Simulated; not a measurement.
```
Gd In Ni
1.0
    -7.83490    0.00000    0.00000
     1.95873   -7.16718    3.76359
     1.95873    7.16718    3.76359
Gd In Ni
8 4 8
Cartesian
  -1.9587 1.9701 1.8818
  -1.9587 1.9701 5.6454
  -5.8762 1.9701 1.8818
  1.9587 1.9701 5.6454
  -1.9587 -1.9701 1.8818
  -1.9587 -1.9701 5.6454
  -5.8762 -1.9701 1.8818
  1.9587 -1.9701 5.6454
  -3.9175 0.0000 0.0000
  -3.9175 0.0000 3.7636
  0.0000 0.0000 0.0000
  0.0000 0.0000 3.7636
  0.0000 -2.8561 3.7636
  -1.9587 4.3111 3.7636
  -3.9175 -2.8561 3.7636
  1.9587 4.3111 3.7636
  0.0000 2.8561 3.7636
  -1.9587 -4.3111 3.7636
  -3.9175 2.8561 3.7636
  1.9587 -4.3111 3.7636
```

Space group Cmmm; a cell that goes back to a database of computed crystals (as listed there, or changed since), not necessarily the ambient phase; spin-polarised.

Computed with DFT PBE, scalar-relativistic, plane waves, PAW.

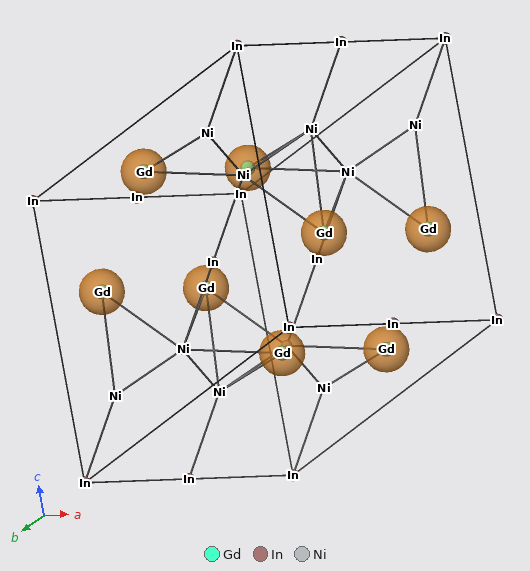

Gd$_{2}$InNi$_{2}$. Isosurface of the spin density (up minus down) at +1.5 e/Å³ (orange), seen at an oblique angle. Sticks mark near contacts.

Core electrons are frozen (PAW), and the valence fields are smoothed inside the atomic spheres.

Question: Where is the spin, and how is it ordered?

Answer: The largest spin moments sit on Gd: +6.9 μB (×8) in one cell of 20 atoms: parallel moments (a ferromagnetic arrangement) in this solution. The cell of the calculation (20 atoms) carries 56.7 μB of net spin moment.

Run time: the PBE single point behind this (20 atoms in its input) needed 67 s of wall time on 8 threads of Arm Neoverse V2, with a peak memory of 4.5 GiB. Command: `dft run input.yaml --threads 8 --pin off --max-ram 14336MiB --backend cpu --events-out ev --progress --plain --runs-dir out`. The host was shared, and the program was a development build.
